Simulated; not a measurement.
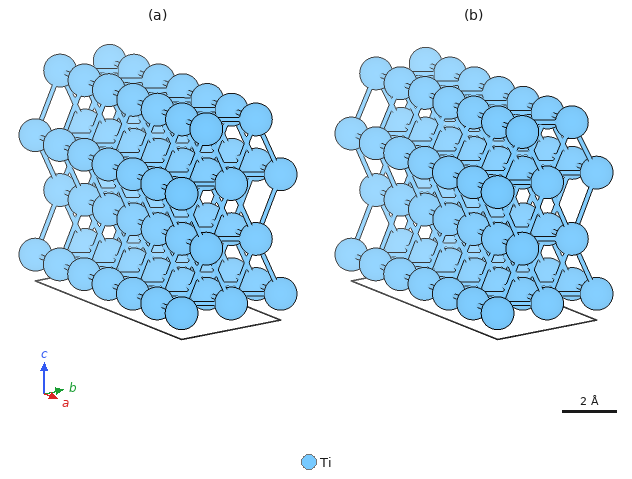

The structure of a slab of composition Ti (cut from the Im-3m phase) before (left) and after (right) a constrained relaxation, at one scale.

Style: ball-and-stick. Shown: the 1 × 2 repeat of the cell, outlined in the plane, without the vacuum, slightly off an axis.

Case: flat (1 1 0) slab. 12 atoms are held fixed.

All numbers below come from DFT PBEsol, scalar-relativistic, plane waves, PAW. (plane-wave cutoff 420 eV; k-point mesh 3 × 14 × 1; occupations gaussian; smearing width 0.1 eV; no spin polarisation; dipole correction; atoms relaxed in a fixed cell; force threshold 0.02 eV/Å; at most 45 steps)

Question: Summarise the run.

Answer: The energy falls by 0.275 eV per cell of the calculation in 3 geometry steps. The largest force component left free by the constraints goes from 0.54 to 0.01 eV/Å. The largest moves, 0.11 Å, are those of Ti atoms. The cell doesn't change. Near-neighbour distances that change, for instance: Ti–Ti 2.780 → 2.642 Å, Ti–Ti 3.210 → 3.091 Å, Ti–Ti 2.780 → 2.833 Å. Bond angles that change, for instance: Ti–Ti–Ti 70.5° → 74.8°. The run took 6.8 min on 4 threads of AMD EPYC 7R43 64-Core Processor (Zen 3), on a shared host, peak memory 4.5 GiB.
